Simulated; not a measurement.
HfB: several calculations on one system

## 1. Relaxation

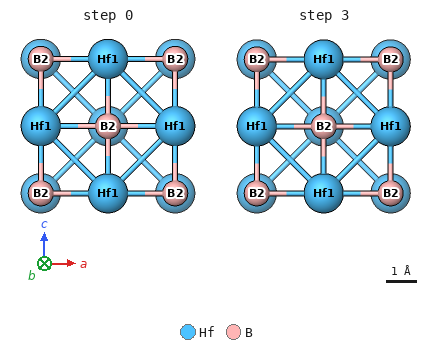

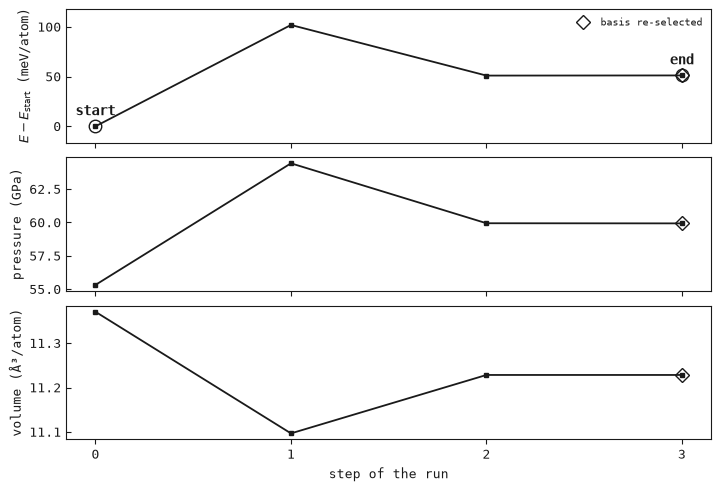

First and last geometry of a relaxation of a crystal of HfB (set up in Fm-3m), with the history of the run. The picture is a ball-and-stick view of the conventional cell (4 times the calculation's cell), seen along the b axis. Lengths and directions refer to the drawn axes.

Case: relaxed at 60 GPa.

The calculation used an electronic-structure code, DFT PBE, scalar-relativistic, plane waves, PAW.

Input file:
```yaml
crystal:
  lattice:
    - [0.0, 2.2486831038, 2.2486831038]
    - [2.2486831038, 0.0, 2.2486831038]
    - [2.2486831038, 2.2486831038, 0.0]
  atoms:
    - { symbol: Hf, position: [0.5, 0.5, 0.5] }
    - { symbol: B, position: [0.0, 0.0, 0.0] }
basis:
  ecutwfc: 420
kpoints:
  mp_grid: { grid: [16, 16, 16] }
hamiltonian:
  xc: pbe
scf:
  occupations: { method: gaussian, width: 0.1 }
output:
  forces: true
  stress: true
  eigenvalues: true
relax:
  adjacent_minimum: "off"
  f_tol: 0.008
  max_steps: 50
  cell: { stress_tol: 0.08, p_target: 60.0 }
```

Question: Did the run converge, and what did it change?

Answer: It converged. The energy rises by 51.2 meV per atom in 2 accepted moves (3 points after the start). With the target pressure of 60 GPa, the enthalpy E + pV changes by −2.1 meV per atom. All forces vanish by symmetry, so only the cell relaxes. The pressure goes from 55.32 to 59.93 GPa. At 1 point the geometry stayed and the basis and grid were re-selected for the new cell (energy shift of 0.2 meV per atom at most each time). The atoms keep their places relative to the cell (all moves are under 0.005 Å). The volume changes by −1.3 %, with a = b = c 4.497 → 4.479 Å (−0.4 %). Some distances before and after: Hf1–Hf1 3.180 → 3.167 Å, Hf1–B2 2.249 → 2.239 Å. The space group stays Fm-3m (No. 225).

```csv
step,"E − E(0), meV/atom","pressure, GPa","volume, Å³/atom",note
0,0.00,55.32,11.371,
1,101.90,64.43,11.097,
2,51.00,59.94,11.228,
3,51.15,59.93,11.228,"same geometry, new basis"
```

## 2. Relaxation

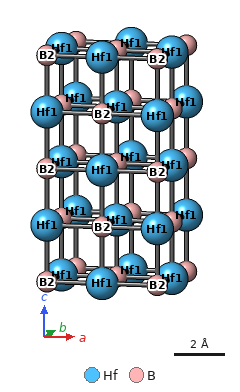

This is the input geometry for a relaxation of crystalline HfB (set up in Fm-3m) (coarse preliminary run). The picture is a ball-and-stick view of the conventional cell (4 times the calculation's cell), repeated 1 × 1 × 2 with one cell outlined, seen slightly off an axis. Lengths and directions refer to the drawn axes.

Level of theory: DFT PBE, scalar-relativistic, plane waves, PAW.

Input file:
```yaml
crystal:
  lattice:
    - [0.0, 2.31, 2.31]
    - [2.31, 0.0, 2.31]
    - [2.31, 2.31, 0.0]
  atoms:
    - { symbol: Hf, position: [0.5, 0.5, 0.5] }
    - { symbol: B, position: [0.0, 0.0, 0.0] }
basis:
  ecutwfc: 420
kpoints:
  mp_grid: { grid: [8, 8, 8] }
hamiltonian:
  xc: pbe
scf:
  occupations: { method: gaussian, width: 0.1 }
output:
  forces: true
  stress: true
  eigenvalues: true
relax:
  adjacent_minimum: "off"
  f_tol: 0.05
  max_steps: 80
  cell: { stress_tol: 0.5 }
```

> Predict the outcome.

Over 2 accepted moves (3 points after the start) the energy falls by 0.300 eV per cell of the calculation. All forces vanish by symmetry, so only the cell relaxes. The pressure goes from 29.86 to −0.12 GPa. The SCF was repeated once at an unchanged geometry on a basis and grid sized afresh for the cell, which shifted the energy by 3.9 meV per cell of the calculation at most. The atoms keep their places relative to the cell (all moves are under 0.005 Å). Cell: a = b = c 4.620 → 4.836 Å (+4.7 %). Volume +14.7 %. Near-neighbour distances that change, for instance: Hf1–Hf1 3.267 → 3.419 Å, Hf1–B2 2.310 → 2.418 Å. The space group stays Fm-3m (No. 225). The run took of the order of 5 core-seconds on a shared host.

After the run, drawn alike:

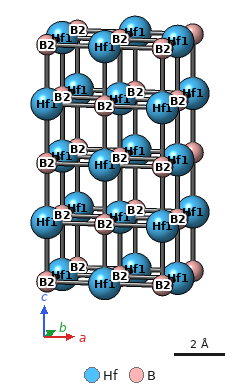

## 3. Series

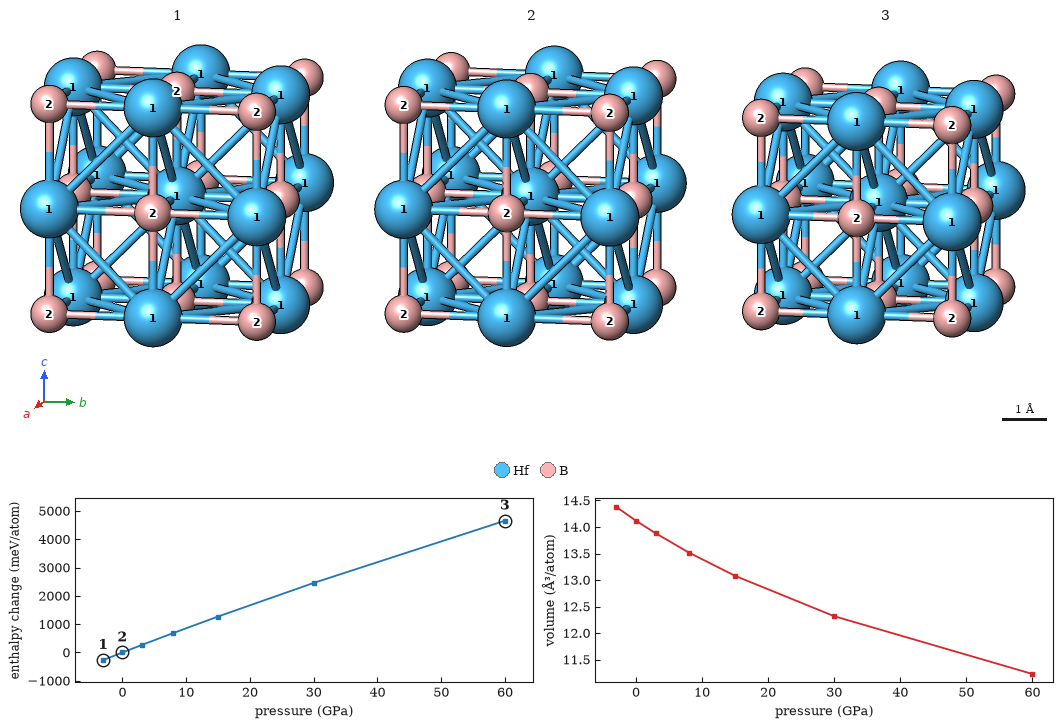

Members of a series of calculations on solid HfB (set up in Fm-3m), marked on the first curve. The picture is a ball-and-stick view of the conventional cell (4 times the calculation's cell), seen slightly off an axis. Lengths and directions refer to the drawn axes.

These are results of DFT PBE, scalar-relativistic, plane waves, PAW, not measurements. (plane-wave cutoff 420 eV; k-point mesh 16 × 16 × 16; occupations gaussian; smearing width 0.1 eV; no spin polarisation)

How does the crystal respond to pressure?

Answer. The structure is relaxed at several pressures. 1 (pressure −3.0 GPa): enthalpy change −267 meV/atom, volume 14.38 Å³ per atom. 2 (pressure 0.0 GPa): enthalpy change 0.0 meV/atom, volume 14.12 Å³ per atom. 3 (pressure 60.0 GPa): enthalpy change 4655 meV/atom, volume 11.23 Å³ per atom. The rest compares 1 with 3. The volume changes by −21.9 %, with a = b = c 4.864 → 4.479 Å (−7.9 %). Some distances before and after: Hf–Hf 3.439 → 3.167 Å, B–Hf 2.432 → 2.239 Å.
